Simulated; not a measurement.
Cell and atoms:

```xyz
12
Lattice="6.2533 0.0000 0.0000 0.0000 6.2533 0.0000 0.0000 0.0000 5.1450" Properties=species:S:1:pos:R:3 pbc="T T T"
Ta    2.1025    1.0241    2.5725
Ta    5.2292    2.1025    2.5725
Ta    1.0241    2.1025    0.0000
Ta    4.1507    1.0241    0.0000
Si    0.0000    0.0000    1.2862
Si    0.0000    0.0000    3.8587
Ta    5.2292    4.1507    0.0000
Ta    2.1025    5.2292    0.0000
Ta    4.1507    5.2292    2.5725
Ta    1.0241    4.1507    2.5725
Si    3.1266    3.1266    3.8587
Si    3.1266    3.1266    1.2862
```

What would you see if this were drawn?

The stoichiometry is Ta$_{2}$Si. The lattice is body-centred tetragonal and the space group I4/mcm (No. 140). Cell content 8 Ta, 4 Si; Z = 4. Within bonding distance, the neighbour counts come to Ta 7 and Si 10. Some metal-metal contacts may not be counted.

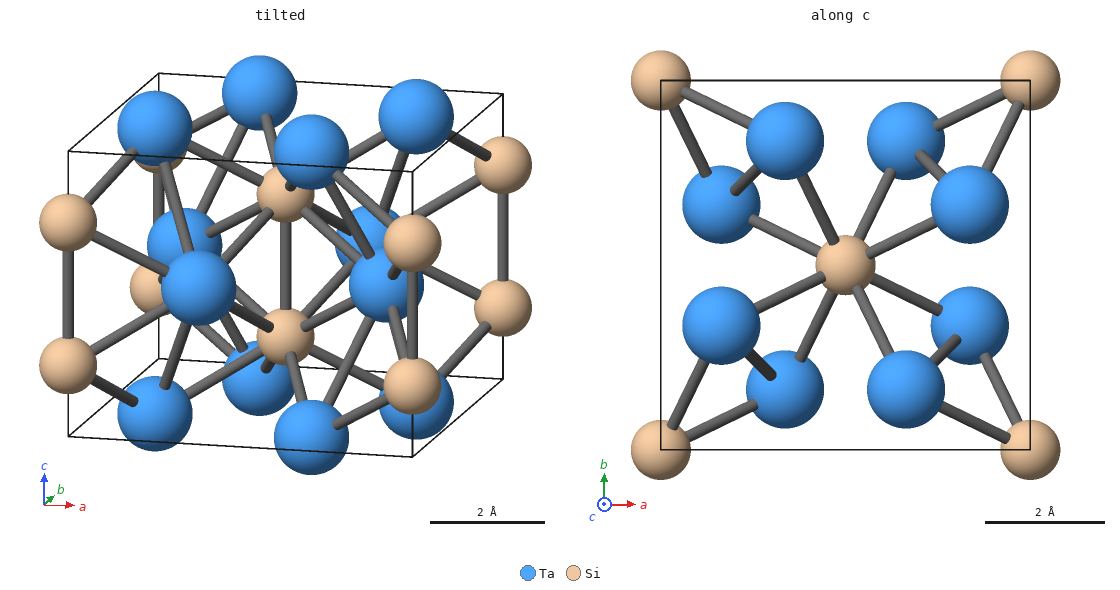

View slightly off an axis and along the c axis, drawn as a ball-and-stick model. Lines trace the edges of the conventional unit cell. Colours: tantalum blue, silicon light orange.

Source of the structure: a structure listed in the Materials Project. It was relaxed at fixed volume with DFT PBEsol, scalar-relativistic, plane waves, PAW.

At this level of theory the run's own cell isn't at rest (stretched, at -12 GPa), so its distances can differ from those at equilibrium, the more so the softer the solid.

A run of the PBEsol fixed-volume relaxation behind this (6 atoms in its input) took 82 s of wall time on one thread of Arm Neoverse V1, with a peak memory of 0.55 GiB. Command: `dft run input.yaml --threads 1 --pin off --max-ram 2560MiB --backend cpu --events-out ev --progress --plain --runs-dir out`. The host was shared, so the time is rough. The program was a development build.
